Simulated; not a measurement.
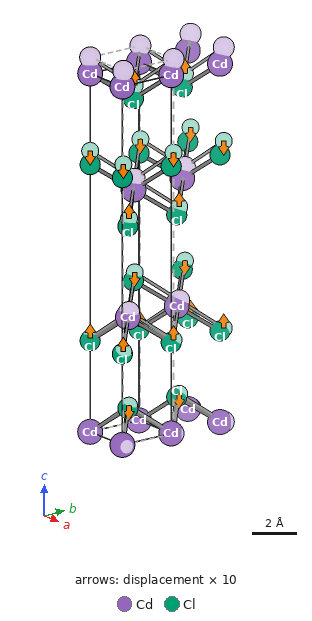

A symmetric starting cell of CdCl$_{2}$, drawn pale, and a changed version of it, drawn solid. The orange arrows show how the atoms are displaced (without the part that the change of the cell carries along), magnified 10 times. Besides, the cell is strained by −4.3 % along c and −2.8 % across it (volume −9.6 %). The picture is a ball-and-stick view of the conventional cell (3 times the calculation's cell), repeated 1 × 2 × 1 with one cell outlined, seen slightly off an axis. Lengths and directions refer to the drawn axes.

Method: DFT PBE, scalar-relativistic, plane waves, PAW. Settings: plane-wave cutoff 420 eV; k-point mesh 9 × 9 × 9; occupations gaussian; smearing width 0.02 eV; no spin polarisation.

> Describe the displacements and the computed response.

The Cl atoms are displaced by 0.07 Å relative to the cell. No relaxation follows. The starting cell wasn't computed here and needn't be at equilibrium, so pressure and forces aren't due to the change alone. The pressure is 10.7 GPa (not all of it need come from the change, since the unchanged cell can be under pressure at this level too). The principal stresses (compression positive) are 10.1 GPa along c and 11.0 GPa across it. The largest forces, 1.2 eV/Å, act on 2 Cl atoms of the calculation's cell. The forces point straight back along the displacements (cosine −1.00). Near-neighbour distances before and after: Cd–Cl 2.658 → 2.534 Å. The space group stays R-3m (No. 166).

The PBE single point behind this (3 atoms in its input) took 2.8 s of wall time on one thread (processor not recorded). The program was a development build.
